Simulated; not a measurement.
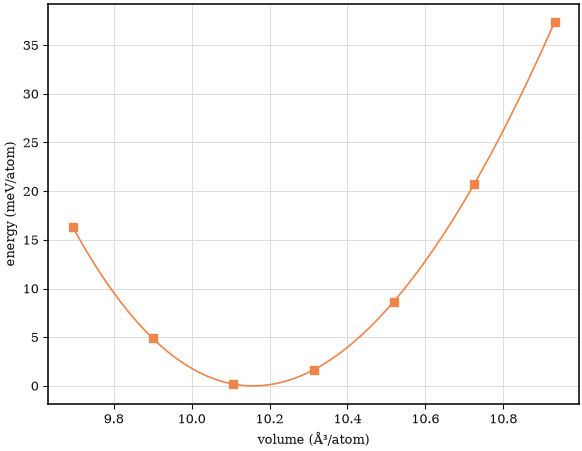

The picture above shows the energy against volume.

Method: plane-wave DFT, no spin polarisation; energies at scaled volumes of the given cell, shape and fractions fixed, counted from the fit's minimum, third-order Birch-Murnaghan fit. Level: PBEsol with D3(BJ).

> For which of these solids was it computed?
A. SiC, P6_3mc (No. 186)
B. Os, P6_3/mmc (No. 194)
C. GaAs, F-43m (No. 216)

A, SiC: energy from 0.19 meV/atom to 37.34 meV/atom, V0 10.16 Å³/atom, B0 229 GPa. The others give: Os, energy from 0 meV/atom to 122 meV/atom, V0 13.65 Å³/atom, B0 454 GPa; GaAs, energy from 0.25 meV/atom to 34.65 meV/atom, V0 21.98 Å³/atom, B0 75.1 GPa.

For Os, limits of the calculation: the atomic fractions, and in a volume scan the shape, are frozen while scaling, which makes layered, chain and framework solids too stiff.

For SiC, limits of the calculation: the atomic fractions, and in a volume scan the shape, are frozen while scaling, which makes layered, chain and framework solids too stiff.

Time and hardware: 3 timed runs behind this (PBEsol+D3(BJ) equation of state; inputs of 2 to 8 atoms) took 3.6 to 12 s of wall time each, on 2 threads of various AMD EPYC, Arm Neoverse and Intel Xeon processors. The hosts were shared, so the times are rough. The program was a development build.
